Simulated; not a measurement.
## Ba₂PdO₃: an electron-density study

Space group Immm; not relaxed (largest force 0.7 eV/Å); the calculation finds a residual pressure of about 3 GPa at this fixed cell. It comes out metallic at this level (no spin, no Hubbard term), which in such compounds can be an artefact.

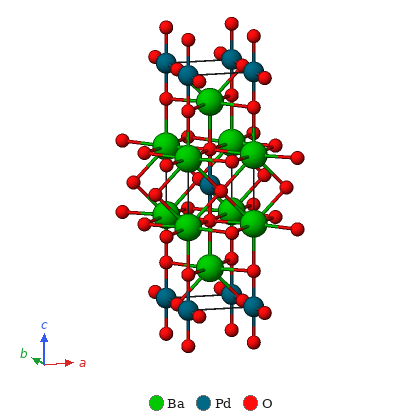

The conventional cell.

```
Ba Pd O
1.0
     3.83620    0.00000    0.00000
     0.00000    4.08000    0.00000
     0.00000    0.00000   13.33500
Ba Pd O
4 2 6
Direct
  0.00000 0.00000 0.64610
  0.50000 0.50000 0.14610
  0.50000 0.50000 0.85390
  0.00000 0.00000 0.35390
  0.50000 0.50000 0.50000
  0.00000 0.00000 0.00000
  0.50000 0.00000 0.50000
  0.00000 0.50000 0.00000
  0.00000 0.00000 0.84810
  0.50000 0.50000 0.34810
  0.50000 0.50000 0.65190
  0.00000 0.00000 0.15190
```

The calculation used DFT PBE, scalar-relativistic, plane waves, PAW.

Core electrons are frozen (PAW), so the maps are meaningful between the atoms, not at the nuclei.

### 1. Bonding charge

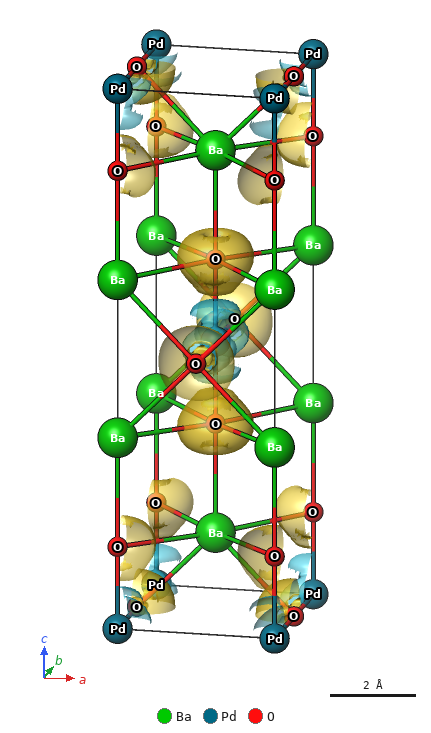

Density of the crystal less the sum of free-atom densities: yellow surfaces at +0.08 and cyan ones at −0.08 e/Å³, in the conventional cell seen slightly off an axis (the regions close to the nuclei are left out). Cores are masked to 1.0 Å (Ba), 0.9 Å (Pd) and 0.6 Å (O).

> Where does charge go when the atoms form this crystal?

O–Pd (2.03 Å): Δρ is −0.08 e/Å³ at the midpoint (close to a masked core, so read it with care).
- Ba–O (2.69 Å): Δρ is about zero at the midpoint, so little or no bond charge builds up halfway.
- Ba–Pd (3.41 Å): Δρ is −0.013 e/Å³ at the midpoint.
- Over the whole cell, outside the masked cores, the largest gain lies at the edge of the masked core of O, and the largest loss lies at the edge of the masked core of Pd.
- In all about 0.28 e an atom is rearranged against the free atoms.
- Bader charges: Ba +1.46, Pd +0.68 and O −1.23 to −1.14 e.

### 2. States by energy

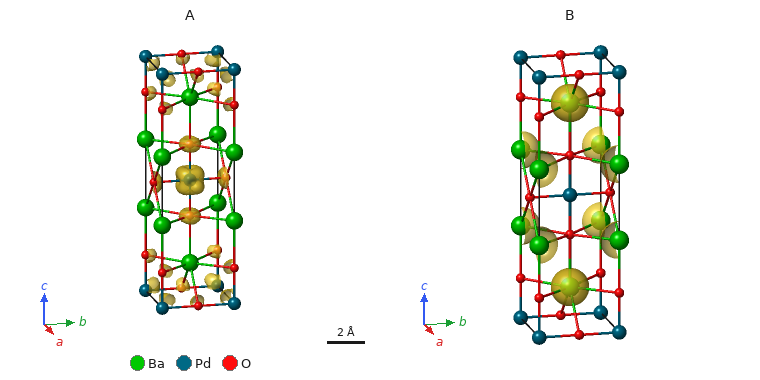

Ba₂PdO₃: densities of the states in two energy windows, as isosurfaces (each at a level of its own) in the conventional cell.

> The windows, about the Fermi level, are −12.4 to −11.0 eV and −1.2 to 0.0 eV. Which panel shows which?

Panel A: −1.2 to 0.0 eV, the filled states just under the Fermi level, mainly O 2p (50 %) and Pd 4d (45 %).
Panel B: −12.4 to −11.0 eV, a separate group of bands, mainly Ba 5p (95 %).
The characters are Löwdin shares on a minimal set of atomic orbitals.

### 3. Change of volume

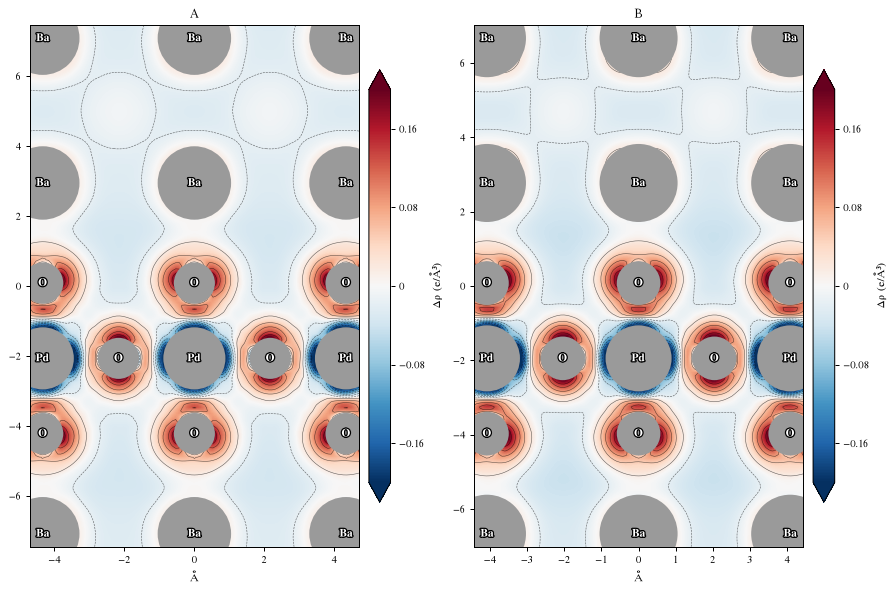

Ba₂PdO₃: deformation density on the (100) plane of the conventional cell at two volumes, with the same fractional coordinates and one colour scale. Grey discs cover the cores.

> How do the two volumes compare, and how does the bonding charge respond?

A is the larger cell: A has 120 % of the volume of B.
- From B to A, Ba–O goes from 2.69 to 2.86 Å, and Δρ at its midpoint stays at about zero.
- The pressure is 3.1 GPa in B and −9.8 GPa in A.
- Bader charges in B: Ba +1.46, Pd +0.68 and O −1.23 to −1.14 e; in A: Ba +1.50, Pd +0.61 and O −1.24 to −1.13 e.
- The rearranged charge is 0.28 e an atom in B and 0.30 e in A.
- The scaled cell isn't relaxed: forces reach 0.4 eV/Å.

### 4. Putting it together

Charge passes from Ba (Pauling electronegativity 0.89, the largest loss an atom) to O (3.44, the largest gain), the direction that the scale predicts; the Bader charges fall short of whole formal charges, as they usually do. The two pressures give a mean stiffness −ΔP/Δln V of about 71 GPa over this range, with the atoms held at their fractional positions.

Time and hardware: 3 timed runs behind this (inputs of 6 atoms) took 9.1 to 26 s of wall time each, on 2 threads of Arm Neoverse V2. Launch command: `dft run input.yaml --threads 2 --pin off --max-ram 4096MiB --backend cpu --events-out ev --progress --plain --runs-dir out`. The hosts were shared with other jobs. The program was a development build.
